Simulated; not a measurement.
Ge₂Sb₂Te₅

Input file:

```
crystal:
  lattice:
    - [4.0821417495, 0.0, 0.0]
    - [-2.0410708747, 3.5352384569, 0.0]
    - [0.0, 0.0, 20.7891232876]
  atoms:
    - { symbol: Ge, position: [0.0, 0.0, 0.3313200918] }
    - { symbol: Ge, position: [0.0, 0.0, 0.6686799082] }
    - { symbol: Sb, position: [0.3333333333, 0.6666666667, 0.1120971408] }
    - { symbol: Sb, position: [0.6666666667, 0.3333333333, 0.8879028592] }
    - { symbol: Te, position: [0.0, 0.0, 0.0] }
    - { symbol: Te, position: [0.3333333333, 0.6666666667, 0.7914345914] }
    - { symbol: Te, position: [0.6666666667, 0.3333333333, 0.2085654086] }
    - { symbol: Te, position: [0.3333333333, 0.6666666667, 0.4096023866] }
    - { symbol: Te, position: [0.6666666667, 0.3333333333, 0.5903976134] }
basis:
  ecutwfc: 420
kpoints:
  mp_grid: { grid: [12, 12, 2] }
hamiltonian:
  xc: pbe
scf:
  occupations: { method: gaussian, width: 0.03 }
output:
  forces: true
  stress: true
  eigenvalues: true
  write_density: true
  write_potential: true
  elf: true
  volumetric_format: npy
```

Launched as:

```sh
dft run input.yaml --threads 2 --pin off --max-ram 4096MiB --backend cpu --events-out ev --progress --plain --runs-dir out
```

Below, planes, directions and counts refer to the conventional cell (a = 4.08 Å, b = 4.08 Å, c = 20.79 Å, α = 90.00°, β = 90.00°, γ = 120.00°).

Space group P-3m1; a cell that goes back to a database of computed crystals (as listed there, or changed since), not necessarily the ambient phase; not relaxed (largest force 0.9 eV/Å); computed pressure about −2 GPa in this cell.

Level of theory: DFT PBE, scalar-relativistic, plane waves, PAW.

The density is the valence pseudo-density of a PAW calculation; it isn't the true density close to the nuclei.

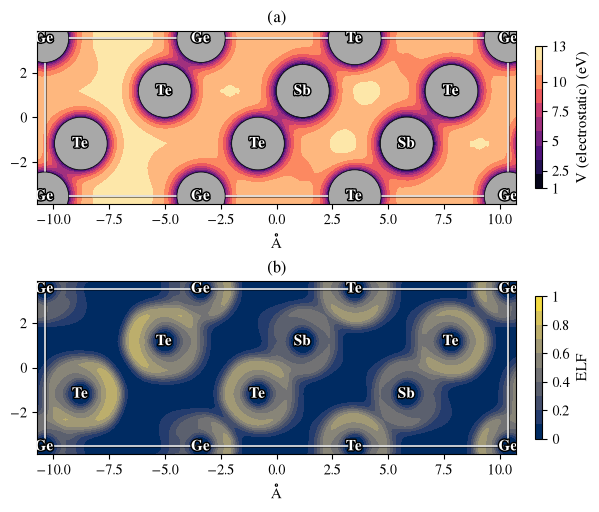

Figure 1. (a) electrostatic potential energy of an electron; (b) ELF on the (110) plane of the conventional cell. Grey discs cover the atomic cores in the potential map.

> What do the fields say about this system?

The plane passes through Ge, Sb and Te nuclei. Ge–Te (2.86 Å): the ELF peaks at about 0.70 in the valence shell of Te, 1.4 Å from its nucleus, and is about 0.70 at the midpoint. Sb–Te (3.09 Å): the ELF peaks at about 0.65 in the valence shell of Te, 1.3 Å from its nucleus, and is about 0.60 at the midpoint. Sb–Te (3.31 Å): the ELF peaks at about 0.65 in the valence shell of Te, 1.3 Å from its nucleus, and drops to about 0.40 between the two atoms. The ELF also peaks beside Te, away from the bonds: lone-pair regions. Outside the cores the potential energy rises away from the atoms and is highest about 3.0 Å from the nearest atoms; its zero is arbitrary.

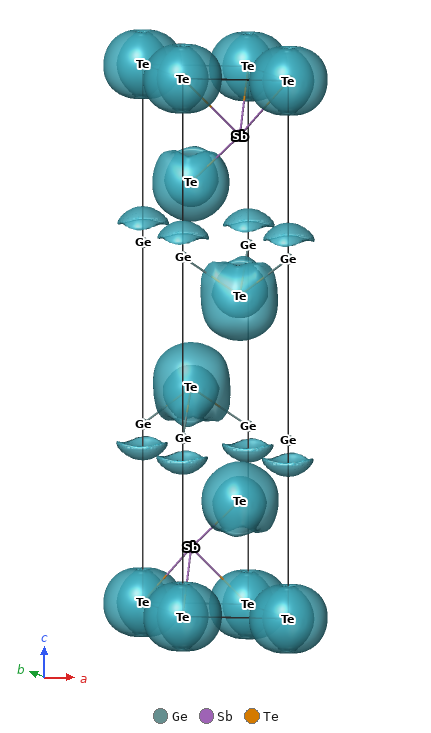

Figure 2. Isosurface of the electron localisation function at 0.55 (cyan), seen slightly off an axis. Only the valence region is drawn (cores and ρ < 0.01 e/Å³ removed). Sticks mark near contacts.

> Describe the localisation domains.

The ELF exceeds this value in four regions on Te in which the atom's valence shell and bonds are merged, two lobes on Ge, pointing away from the bonds (lone pairs) and one region wrapped around Te (its valence shell), counted in one cell of 9 atoms. Regions shared between cells count once.

> Metal or insulator at this level of theory?

It is metallic or semimetallic at this level of theory: no gap opens.

The PBE single point behind this (9 atoms in its input) needed 16 s (wall time) on 2 threads of Intel Xeon 6975P-C (Granite Rapids), with a peak memory of 1.1 GiB. The host was shared, so the time is rough. The program was a development build.
